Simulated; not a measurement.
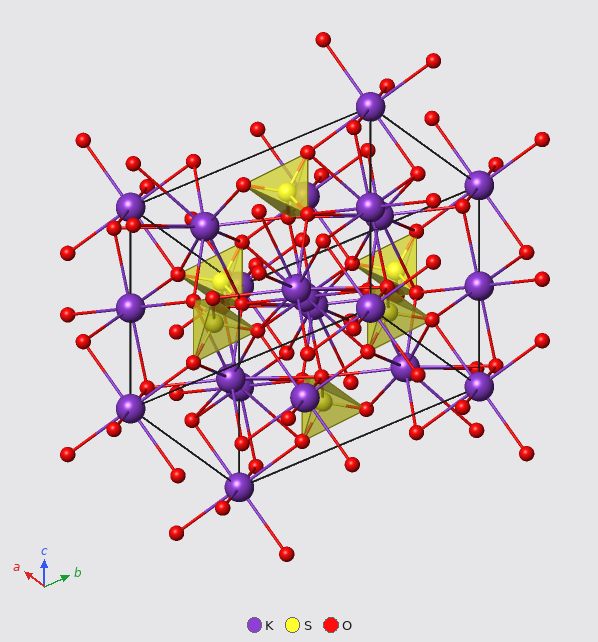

A polyhedral rendering, viewed from a general direction. The conventional unit cell is outlined; an atom on or near a face, edge or corner is repeated at each equivalent position. Some atoms of the next cells are drawn as well. Cell: a = 5.886 Å, b = 9.889 Å, c = 7.904 Å, α = 90.00°, β = 90.00°, γ = 90.00°.

Caption:

The structure is one of K₂SO₄. It is base-centred orthorhombic, space group Cmcm (No. 63). With Z = 4, the cell contains 8 K, 4 S, 16 O. Coordination numbers (contacts within bonding distance): K 6 to 10 (mean 8.0), S 4 and O 5.

Source of the structure: a structure listed in the Materials Project. Earlier steps of the study may have refined or changed the cell and positions. It went into a calculation with the program.

The r2SCAN single point behind this (14 atoms in its input) took 10 s (wall time) on one NVIDIA H100 GPU, with 2 threads of AMD EPYC 7R13 (Zen 3). The host was shared with other jobs. The program was a development build.
